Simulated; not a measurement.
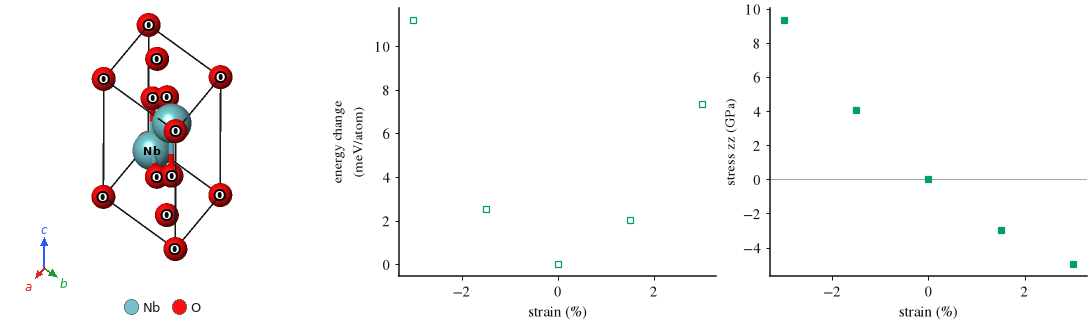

The plot gives the computed energy change and stress zz against strain for Nb₂O₅, space group C2/m (No. 12). The cell is drawn beside the plot.

Starting cell:
```xyz
7
Lattice="6.4475 -1.9119 0.0077 6.4475 1.9119 0.0077 -0.0536 0.0000 3.9824" Properties=species:S:1:pos:R:3 pbc="T T T"
Nb   10.9577    0.0000    3.7306
Nb    1.8837    0.0000    0.2671
O    10.9502    0.0000    1.9563
O     1.8912    0.0000    2.0415
O     0.0000    0.0000    0.0000
O     8.8301    0.0000    0.0263
O     4.0112    0.0000    3.9714
```

Calculation: energy, stress and cell of a relaxed crystal along a series of strains, atoms and what the cell freedom names relaxed within the symmetry; stress is positive in compression; plane waves with PAW datasets, Γ-centred k mesh; energies extrapolated to zero smearing. Level: r2SCAN, no spin polarisation.

```
       setting                              value
   wave cutoff                             500 eV
        k mesh                              6×6×6
   occupations                           Gaussian
smearing width                            0.02 eV
   strain kind  stretch along c with a and b held
  cell freedom        cell held, only c stretched
```

Q: Does the undistorted structure sit at the bottom of the curve?

A: Yes: the energy rises on both sides of the starting structure, which is therefore a minimum along this path.

Q: Read off the course of the stress zz.

A: It falls from 9.36 GPa at strain −3.0 % to −4.98 GPa at 3.0 %, and changes sign near 0.0 %.

Wall-clock times with 7 atoms in the input: r2SCAN single point, 14 s; r2SCAN relaxation (4 runs), 67 to 90 s each. They ran on 2 threads of Arm Neoverse V2. Launch command: `dft run input.yaml --threads 2 --pin off --max-ram 5120MiB --backend cpu --events-out ev --progress --plain --runs-dir out`. This isn't a like-for-like benchmark. The hosts were shared with other jobs. The program was a development build.
